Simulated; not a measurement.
# GdCu (Pm-3m): equation of state

How stiff is GdCu in PBE, and what volume does it want? The cell is scaled to several volumes.

Program: an electronic-structure code. These are calculated values, not measurements. Logs are shortened: lines on timing, memory, paths and dates and some standing lists are left out, and cuts for length are marked.

## (1) Starting point

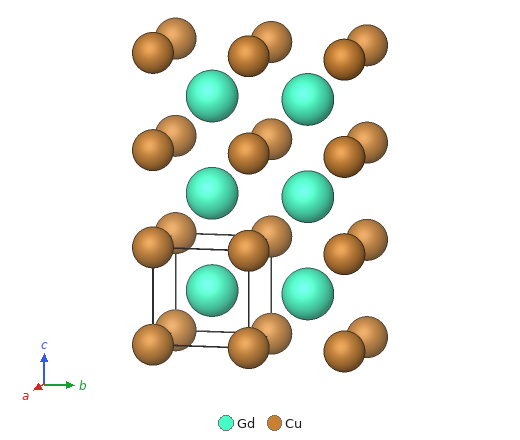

The structure, seen slightly off an axis (gadolinium teal, copper orange).

## (2) Single point, PBE, collinear spin, ferromagnetic start, 20.19 Å³/atom (volume scaled by 0.94)

Contents of input.yaml:

```yaml
crystal:
  lattice:
    - [3.4305105527, 0.0, 0.0]
    - [0.0, 3.4305105527, 0.0]
    - [0.0, 0.0, 3.4305105527]
  atoms:
    - { symbol: Gd, position: [0.5, 0.5, 0.5], spin: 7.0 }
    - { symbol: Cu, position: [0.0, 0.0, 0.0], spin: 0.6 }
hamiltonian:
  xc: pbe
  pseudopotentials: { kind: paw }
magnetization:
  spin_polarized: true
kpoints:
  mp_grid: { grid: [8, 8, 8] }
scf:
  occupations: { method: fermi_dirac, width: 0.05 }
output:
  forces: true
  stress: true
  eigenvalues: true
```

Potentials or basis: built-in PAW.

Run with:

```
> dft run input.yaml --threads 2 --pin off --max-ram 5120MiB --backend cpu --events-out ev --progress --plain --runs-dir out
```

The log of the run:

```text
Warning: RAYON_NUM_THREADS=2 ignored (pool sized by the plan → 2); use --threads N
Engine: dft, x86_64-unknown-linux-gnu
Pseudopotentials: kind: paw
Pseudopotential: Gd, paw, valence charge 18, recommended cutoff 420 eV (normal), Gd.paw
Pseudopotential: Cu, paw, valence charge 19, recommended cutoff 420 eV (normal), Cu.paw
Functional definition: PBE
  parameter kappa = 0.804
  parameter beta = 0.06672455060314922
  exchange = pbe_x(kappa = kappa, mu = beta*pi^2/3)
  correlation = pbe_c(beta = beta)
Crystal: 2 atoms, lattice volume = 40.372 Å³
Basis set: ecut = 420 eV, 751 PW (Γ), exchange–correlation on 48×48×48 points (8 copies of the dense FFT grid, shifted against one another)
Bands: 27, of which v1, the nominal top of the filled ones, is band 19 counted from 1 (18 counted from 0)
Symmetry: 48 space group operations
Space group: Pm-3m (ITA 221), of the structure as read, at distance tolerance 3.4e-5 Å
Magnetic group: BNS 221.92 (UNI 1594), of the structure as read, at distance tolerance 3.4e-5 Å
k-points: 35 of 512
Non-local potential: Gd, projectors of the file, l = 0: 3, l = 1: 2, l = 2: 2, l = 3: 3
Non-local potential: Cu, projectors of the file, l = 0: 3, l = 1: 2, l = 2: 3, l = 3: 1
PAW form: soft (Blöchl's): semilocal exchange-correlation on the pseudo side does not see the compensation charge
PAW one-centre angular grid: Gd, 590 points (default); XC on 64 Gauss nodes
PAW one-centre angular grid: Cu, 590 points (default); XC on 64 Gauss nodes
Initial density: superposition of atomic densities (chi_scale 0.1, normalization cell)
Starting moments: Σ|m| = 7.6 μB on 2 of 2 sites
Initial wavefunctions: pseudopotential atomic-orbital guess
Functional: x = pbe(κ = 0.804, μ = 0.2195149727645171), c = pbe(β = 0.06672455060314922)
SCF iter   1: F=—  HF=-15959.673923 eV  |F-HF|=—  |Δ(HF+E_count)|=         —  Δρ=1.46e-1 (↑1.46e-1 ↓1.46e-1)  dr2=2.51e1  dr2_m=9.21e-2  M=7.221 μB ∫|m|=7.239 μB  β_m=0.30  ethr=3.10e-3  ⟨swp⟩=4.9  Hψ=6606  notcnv=0
Mixer restart at iter 1: flushing history
preconditioner: auto → Kerker (q_TF=auto, 2.689 Å⁻¹)  [metal: Δε(μ)=0.018 eV  Ē_g=9.103 eV  σ=0.050 eV  W_gap=0.09  n_scr=18 (ndim 8)  ℏωp=30.4 eV  f_vac=0.000  D(μ)=2.11/eV (n_scr^D=18)]
spin=Collinear: Kerker preconditioning applied to the charge; magnetization (m = ρ↑ − ρ↓) channel mixes plain (no charge-response kernel on spin).
SCF iter   2: F=—  HF=-15958.661364 eV  |F-HF|=—  |Δ(HF+E_count)|=    1.01e0  Δρ=6.14e-2 (↑5.44e-2 ↓6.14e-2)  dr2=2.79e0  dr2_m=9.16e-2  M=7.148 μB ∫|m|=7.162 μB  β_m=0.26  ethr=3.10e-3  ⟨swp⟩=3.0  Hψ=5506  notcnv=0  defer=4
SCF iter   3: F=—  HF=-15957.743723 eV  |F-HF|=—  |Δ(HF+E_count)|=   9.18e-1  Δρ=2.49e-2 (↑1.11e-2 ↓2.49e-2)  dr2=2.69e-1  dr2_m=7.27e-2  M=7.111 μB ∫|m|=7.129 μB  β_m=0.47  ethr=3.10e-3  ⟨swp⟩=2.1  Hψ=4253  notcnv=0  defer=17
SCF iter   4: F=—  HF=-15957.794234 eV  |F-HF|=—  |Δ(HF+E_count)|=   5.05e-2  Δρ=1.93e-2 (↑1.33e-2 ↓1.93e-2)  dr2=2.83e-1  dr2_m=2.30e-2  M=7.095 μB ∫|m|=7.102 μB  β_m=0.72  ethr=7.27e-4  ⟨swp⟩=3.1  Hψ=4326  notcnv=0  defer=14
SCF iter   5: F=—  HF=-15957.803751 eV  |F-HF|=—  |Δ(HF+E_count)|=         —  Δρ=1.09e-2 (↑1.09e-2 ↓9.13e-3)  dr2=1.21e-1  dr2_m=7.22e-4  M=7.122 μB ∫|m|=7.139 μB  β_m=0.72  ethr=7.27e-4  ⟨swp⟩=2.6  Hψ=3548  notcnv=0  defer=14
Mixer restart at iter 5: flushing history
SCF iter   6: F=—  HF=-15957.829475 eV  |F-HF|=—  |Δ(HF+E_count)|=   2.57e-2  Δρ=9.71e-3 (↑9.60e-3 ↓9.71e-3)  dr2=7.40e-2  dr2_m=7.82e-5  M=7.135 μB ∫|m|=7.149 μB  β_m=0.48  ethr=3.26e-4  ⟨swp⟩=2.6  Hψ=4467  notcnv=0  defer=8
SCF iter   7: F=—  HF=-15957.795393 eV  |F-HF|=—  |Δ(HF+E_count)|=   3.41e-2  Δρ=2.45e-3 (↑2.45e-3 ↓2.19e-3)  dr2=8.40e-3  dr2_m=7.86e-5  M=7.136 μB ∫|m|=7.149 μB  β_m=0.57  ethr=2.00e-4  ⟨swp⟩=2.1  Hψ=3835  notcnv=0  defer=8
SCF iter   8: F=—  HF=-15957.794027 eV  |F-HF|=—  |Δ(HF+E_count)|=   1.37e-3  Δρ=7.30e-4 (↑7.01e-4 ↓7.30e-4)  dr2=2.53e-4  dr2_m=2.81e-5  M=7.142 μB ∫|m|=7.154 μB  β_m=0.59  ethr=2.27e-5  ⟨swp⟩=2.3  Hψ=3237  notcnv=0  defer=8
SCF iter   9: F=—  HF=-15957.794290 eV  |F-HF|=—  |Δ(HF+E_count)|=   2.63e-4  Δρ=7.13e-4 (↑6.31e-4 ↓7.13e-4)  dr2=3.15e-4  dr2_m=1.19e-5  M=7.143 μB ∫|m|=7.155 μB  β_m=0.79  ethr=6.85e-7  ⟨swp⟩=2.0  Hψ=3261  notcnv=0  defer=8
SCF iter  10: F=—  HF=-15957.794636 eV  |F-HF|=—  |Δ(HF+E_count)|=   3.46e-4  Δρ=1.59e-4 (↑1.09e-4 ↓1.59e-4)  dr2=6.44e-6  dr2_m=3.65e-6  M=7.142 μB ∫|m|=7.154 μB  β_m=0.90  ethr=6.85e-7  ⟨swp⟩=2.4  Hψ=3321  notcnv=0  defer=8
SCF iter  11: F=—  HF=-15957.794689 eV  |F-HF|=—  |Δ(HF+E_count)|=   5.31e-5  Δρ=7.97e-5 (↑1.80e-5 ↓7.97e-5)  dr2=2.23e-6  dr2_m=7.55e-7  M=7.142 μB ∫|m|=7.154 μB  β_m=0.95  ethr=1.74e-8  ⟨swp⟩=2.0  Hψ=2982  notcnv=0  defer=8
SCF iter  12: F=—  HF=-15957.794690 eV  |F-HF|=—  |Δ(HF+E_count)|=   1.40e-6  Δρ=1.16e-5 (↑1.03e-5 ↓1.16e-5)  dr2=1.15e-7  dr2_m=1.07e-8  M=7.141 μB ∫|m|=7.153 μB  β_m=0.97  ethr=6.04e-9  ⟨swp⟩=2.0  Hψ=2869  notcnv=0  defer=8
SCF iter  13: F=—  HF=-15957.794690 eV  |F-HF|=—  |Δ(HF+E_count)|=   3.62e-8  Δρ=2.94e-6 (↑1.74e-6 ↓2.94e-6)  dr2=3.90e-9  dr2_m=1.24e-9  M=7.141 μB ∫|m|=7.153 μB  β_m=0.99  ethr=3.11e-10  ⟨swp⟩=2.1  Hψ=3023  notcnv=0  defer=8
SCF iter  14: F=-15957.794690 eV  HF=-15957.794690 eV  |F-HF|=4.55e-10  |Δ(HF+E_count)|=   3.97e-9  Δρ=1.00e-6 (↑6.83e-7 ↓1.00e-6)  dr2=8.64e-10  dr2_m=4.36e-11  M=7.141 μB ∫|m|=7.153 μB  ethr=1.05e-11  ⟨swp⟩=2.6  Hψ=5910  notcnv=0
SCF 1 converged in 14 iterations: F = -15957.794690 eV  dr2 = 8.64e-10
the search or the solves at the SCF's close seem to have found levels that the self-consistency loop had missed (the run counts 1). By its estimate they hold under 1e-12 electrons; where the run keeps them, the occupations were computed again with them
SCF converged after 14 iterations
Magnetization: 7.1414 μB (22.0707 up, 14.9293 down)
Absolute magnetization: 7.1551 μB (∫|ρ↑−ρ↓|, with the PAW one-centre terms)
Spin contamination: 0.0145 ħ² per cell (⟨S²⟩ above its minimum at these occupations)
Per-site moments (μB) at R_I (Å): [(6.976906520746586, 1.2255000807178782), (0.013785357609276908, 1.2255000807178782)]
Free energy (F): -15957.794690 eV
Harris-Foulkes:  -15957.794690 eV  (|F-HF|=4.55e-10)
Internal energy: -15957.783271 eV  (E = F + TS)
E sigma→0 (E₀):  -15957.788981 eV
Entropy (-TS):   -0.011420 eV (-5.710 meV/atom)
Fermi energy:    15.214078 eV
--- Per-component energies (eV) ---
  E_band       = -371.221280
  E_kinetic    = 704.814568
  E_local      = -6518.642837  (includes V_loc(G=0)·N_el)
  E_nonlocal   = 676.309227
  E_hartree    = 2843.930799
  E_xc         = -323.667519
  E_vxc        = -369.601826  (∫ρ·V_xc dr)
  E_paw        = -8110.261476  (= ΣΔE_a)
  E_vpaw       = -551.959454  (= ΣTr[D̂ρ^β])
  E_aug_tail   = 0.000253  (compensation charges beyond the density's cutoff)
  E_ewald      = -5230.266286
  E_smearing   = -0.011420  (= −TS)
  E_closure    = -0.000000  (closes the sum)
  Σ components = -15957.794690   (vs F -15957.794690, Δ=0.00e0)
--- Forces (eV/Å), atoms counted from 1 ---
  atom   1  Gd     0.00000000     0.00000000    -0.00000000
  atom   2  Cu    -0.00000000     0.00000000     0.00000000
  max |Σ_I F_I| component: 5.04e-29 eV/Å
--- Stress (GPa, compression-positive) ---
        5.108954       0.000000       0.000000
       -0.000000       5.108954       0.000000
        0.000000       0.000000       5.108954
  P = ⅓ Tr σ = 5.1090 GPa (51.090 kbar)
--- Band table (eV; the first three rows and the last of 70) ---
  k-point 0 ↑: bands = ["-97.7219", "-55.0828", "-55.0828", "-55.0828", "-29.7960", "-6.9800", "-6.9800", "-6.9800", "8.4836", "10.7687", "10.7687", "10.7687", "10.7790", "10.7790", "10.7790", "10.8294", "11.3445", "11.3445", "12.2120", "12.2120", "12.2120", "15.3430", "15.3430", "20.2815", "20.2815", "20.2815", "21.7496"]
  k-point 1 ↑: bands = ["-97.7219", "-55.0830", "-55.0828", "-55.0828", "-29.7900", "-7.0792", "-6.9720", "-6.9720", "8.7720", "10.7294", "10.7559", "10.7670", "10.7670", "10.7855", "10.7855", "10.8156", "11.4478", "11.4515", "12.2162", "12.2162", "12.2392", "15.3151", "15.4085", "19.2088", "19.2088", "20.2789", "20.9629"]
  k-point 2 ↑: bands = ["-97.7219", "-55.0834", "-55.0828", "-55.0828", "-29.7756", "-7.3104", "-6.9524", "-6.9524", "9.5599", "10.6645", "10.7192", "10.7536", "10.7536", "10.7842", "10.8119", "10.8119", "11.6771", "11.6798", "12.2295", "12.2295", "12.3032", "15.1887", "15.2392", "17.9336", "17.9336", "20.2727", "20.2740"]
  k-point 34 ↓: bands = ["-97.7058", "-55.0689", "-55.0689", "-55.0689", "-26.5833", "-5.2386", "-5.2386", "-5.2386", "12.0944", "12.0944", "12.0944", "12.5470", "12.5470", "13.5213", "13.5213", "13.5213", "15.0774", "15.9270", "15.9270", "15.9270", "16.0579", "16.0579", "16.0579", "17.9489", "23.4006", "23.4006", "23.4006"]
```

It took 5.6 s on 2 threads of Intel Xeon Platinum 8488C (Sapphire Rapids), shared host; peak memory 0.52 GiB.

What came out:

```
Free energy            : -15957.7947 eV
Pressure               : 5.1 GPa
Band gap on the k mesh : none (metal or under the smearing width)
Net moment             : 7.14 μB per cell
Absolute moment        : 7.16 μB per cell
Site moments           : Gd +6.98; Cu +0.01 μB
```

Caveat: spin-orbit coupling is left out, which moves the levels of the heavy elements; without U or exact exchange the place of the open f shell is unreliable, which can spoil levels, moments and volumes.

## (3) Single point, PBE, collinear spin, ferromagnetic start, 20.62 Å³/atom (volume scaled by 0.96)

Edit input.yaml of step 2 so:

```diff
@@ -2,5 +2,5 @@
   lattice:
-    - [3.4305105527, 0.0, 0.0]
-    - [0.0, 3.4305105527, 0.0]
-    - [0.0, 0.0, 3.4305105527]
+    - [3.4546698737, 0.0, 0.0]
+    - [0.0, 3.4546698737, 0.0]
+    - [0.0, 0.0, 3.4546698737]
   atoms:
```

Potentials or basis: built-in PAW.

Run with:

```
> dft run input.yaml --threads 2 --pin off --max-ram 5120MiB --backend cpu --events-out ev --progress --plain --runs-dir out
```

It took 5.2 s on 2 threads of Intel Xeon Platinum 8488C (Sapphire Rapids), shared host; peak memory 0.52 GiB.

It converged, with:

- Free energy: -15957.8174 eV
- Pressure: 3.4 GPa
- Band gap on the k mesh: none (metal or under the smearing width)
- Net moment: 7.14 μB per cell
- Absolute moment: 7.16 μB per cell
- Site moments: Gd +6.98; Cu +0.01 μB

Caveat: spin-orbit coupling is left out, which moves the levels of the heavy elements; without U or exact exchange the place of the open f shell is unreliable, which can spoil levels, moments and volumes.

## (4) Single point, PBE, collinear spin, ferromagnetic start, 21.04 Å³/atom (volume scaled by 0.98)

Edit input.yaml of step 3 so:

```diff
@@ -2,5 +2,5 @@
   lattice:
-    - [3.4546698737, 0.0, 0.0]
-    - [0.0, 3.4546698737, 0.0]
-    - [0.0, 0.0, 3.4546698737]
+    - [3.4784959361, 0.0, 0.0]
+    - [0.0, 3.4784959361, 0.0]
+    - [0.0, 0.0, 3.4784959361]
   atoms:
@@ -21 +21,5 @@
   eigenvalues: true
+  write_density: true
+  write_potential: true
+  elf: true
+  volumetric_format: npy
```

Run with:

```
> dft run input.yaml --threads 2 --pin off --max-ram 5120MiB --backend cpu --events-out ev --progress --plain --runs-dir out
```

Run time: 5.1 s. Hardware: 2 threads of Intel Xeon Platinum 8488C (Sapphire Rapids), shared host; peak memory 0.51 GiB.

Results (log left out):

| Quantity | Value |
| --- | --- |
| Free energy | -15957.8314 eV |
| Pressure | 1.9 GPa |
| Band gap on the k mesh | none (metal or under the smearing width) |
| Net moment | 7.14 μB per cell |
| Absolute moment | 7.16 μB per cell |
| Site moments | Gd +6.98; Cu +0.01 μB |

Caveat: spin-orbit coupling is left out, which moves the levels of the heavy elements; without U or exact exchange the place of the open f shell is unreliable, which can spoil levels, moments and volumes.

## (5) Single point, PBE, collinear spin, ferromagnetic start, 21.47 Å³/atom

Edit input.yaml of step 4 so:

```diff
@@ -2,5 +2,5 @@
   lattice:
-    - [3.4784959361, 0.0, 0.0]
-    - [0.0, 3.4784959361, 0.0]
-    - [0.0, 0.0, 3.4784959361]
+    - [3.502, 0.0, 0.0]
+    - [0.0, 3.502, 0.0]
+    - [0.0, 0.0, 3.502]
   atoms:
@@ -21,5 +21 @@
   eigenvalues: true
-  write_density: true
-  write_potential: true
-  elf: true
-  volumetric_format: npy
```

Run with:

```
> dft run input.yaml --threads 2 --pin off --max-ram 5120MiB --backend cpu --events-out ev --progress --plain --runs-dir out
```

Run time: 6.2 s. Hardware: 2 threads of Intel Xeon Platinum 8488C (Sapphire Rapids), shared host; peak memory 0.51 GiB.

The run converged. Its results:

| Property | Result |
| --- | --- |
| Free energy | -15957.8376 eV |
| Pressure | 0.5 GPa |
| Band gap on the k mesh | none (metal or under the smearing width) |
| Net moment | 7.14 μB per cell |
| Absolute moment | 7.16 μB per cell |
| Site moments | Gd +6.98; Cu +0.01 μB |

Caveat: spin-orbit coupling is left out, which moves the levels of the heavy elements; without U or exact exchange the place of the open f shell is unreliable, which can spoil levels, moments and volumes.

## (6) Single point, PBE, collinear spin, ferromagnetic start, 21.90 Å³/atom (volume scaled by 1.02)

Edit input.yaml of step 5 so:

```diff
@@ -2,5 +2,5 @@
   lattice:
-    - [3.502, 0.0, 0.0]
-    - [0.0, 3.502, 0.0]
-    - [0.0, 0.0, 3.502]
+    - [3.5251927289, 0.0, 0.0]
+    - [0.0, 3.5251927289, 0.0]
+    - [0.0, 0.0, 3.5251927289]
   atoms:
@@ -21 +21,5 @@
   eigenvalues: true
+  write_density: true
+  write_potential: true
+  elf: true
+  volumetric_format: npy
```

Potentials or basis: built-in PAW.

Run with:

```
> dft run input.yaml --threads 2 --pin off --max-ram 5120MiB --backend cpu --events-out ev --progress --plain --runs-dir out
```

It took 5.7 s on 2 threads of Intel Xeon Platinum 8488C (Sapphire Rapids), shared host; peak memory 0.52 GiB.

The run converged. Its results:

```
Free energy            : -15957.8367 eV
Pressure               : -0.8 GPa
Band gap on the k mesh : none (metal or under the smearing width)
Net moment             : 7.14 μB per cell
Absolute moment        : 7.16 μB per cell
Site moments           : Gd +6.99; Cu +0.01 μB
```

Caveat: spin-orbit coupling is left out, which moves the levels of the heavy elements; without U or exact exchange the place of the open f shell is unreliable, which can spoil levels, moments and volumes.

## (7) Single point, PBE, collinear spin, ferromagnetic start, 22.33 Å³/atom (volume scaled by 1.04)

Edit input.yaml of step 6 so:

```diff
@@ -2,5 +2,5 @@
   lattice:
-    - [3.5251927289, 0.0, 0.0]
-    - [0.0, 3.5251927289, 0.0]
-    - [0.0, 0.0, 3.5251927289]
+    - [3.5480842322, 0.0, 0.0]
+    - [0.0, 3.5480842322, 0.0]
+    - [0.0, 0.0, 3.5480842322]
   atoms:
```

Run with:

```
> dft run input.yaml --threads 2 --pin off --max-ram 5120MiB --backend cpu --events-out ev --progress --plain --runs-dir out
```

Wall time 7.6 s (2 threads of Intel Xeon Platinum 8488C (Sapphire Rapids), shared host); peak memory 0.52 GiB.

The run converged. Its results:

```yaml
Free_energy: -15957.8295 eV
Pressure: -1.9 GPa
Band_gap_on_the_k_mesh: none (metal or under the smearing width)
Net_moment: 7.14 μB per cell
Absolute_moment: 7.16 μB per cell
Site_moments: Gd +6.99; Cu +0.01 μB
```

Caveat: spin-orbit coupling is left out, which moves the levels of the heavy elements; without U or exact exchange the place of the open f shell is unreliable, which can spoil levels, moments and volumes.

## (8) Single point, PBE, collinear spin, ferromagnetic start, 22.76 Å³/atom (volume scaled by 1.06)

Edit input.yaml of step 7 so:

```diff
@@ -2,5 +2,5 @@
   lattice:
-    - [3.5480842322, 0.0, 0.0]
-    - [0.0, 3.5480842322, 0.0]
-    - [0.0, 0.0, 3.5480842322]
+    - [3.5706841041, 0.0, 0.0]
+    - [0.0, 3.5706841041, 0.0]
+    - [0.0, 0.0, 3.5706841041]
   atoms:
@@ -21,5 +21 @@
   eigenvalues: true
-  write_density: true
-  write_potential: true
-  elf: true
-  volumetric_format: npy
```

Run with:

```
> dft run input.yaml --threads 2 --pin off --max-ram 5120MiB --backend cpu --events-out ev --progress --plain --runs-dir out
```

Wall time 7.5 s (2 threads of Intel Xeon Platinum 8488C (Sapphire Rapids), shared host); peak memory 0.52 GiB.

It converged, with:

```yaml
Free_energy: -15957.8165 eV
Pressure: -2.9 GPa
Band_gap_on_the_k_mesh: none (metal or under the smearing width)
Net_moment: 7.14 μB per cell
Absolute_moment: 7.16 μB per cell
Site_moments: Gd +6.99; Cu +0.01 μB
```

Caveat: spin-orbit coupling is left out, which moves the levels of the heavy elements; without U or exact exchange the place of the open f shell is unreliable, which can spoil levels, moments and volumes.

## (9) Equation of state, PBE, collinear spin, ferromagnetic start

Potentials or basis: built-in PAW.

No new run: the results of the series are fitted here.

What came out:

```
Equilibrium volume                      : 21.63 Å³/atom
Bulk modulus                            : 64 GPa
Pressure derivative of the bulk modulus : 4.2
```

Energy against volume, from the lowest point:
```
volume (Å³/atom)  energy (meV/atom)
          20.186              21.46
          20.615              10.10
          21.045               3.09
          21.474               0.00
          21.904               0.45
          22.333               4.08
          22.763              10.58
```

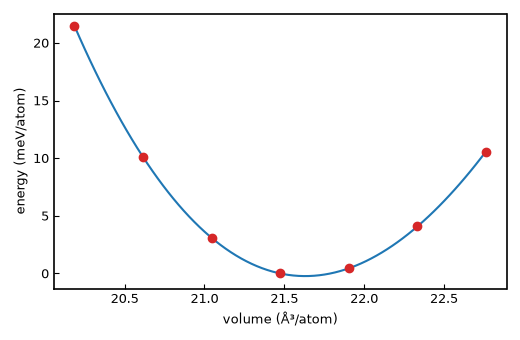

The points and the Birch-Murnaghan fit.

Caveat: spin-orbit coupling is left out, which moves the levels of the heavy elements; without U or exact exchange the place of the open f shell is unreliable, which can spoil levels, moments and volumes. PBE usually gives volumes a little too large and moduli too small.
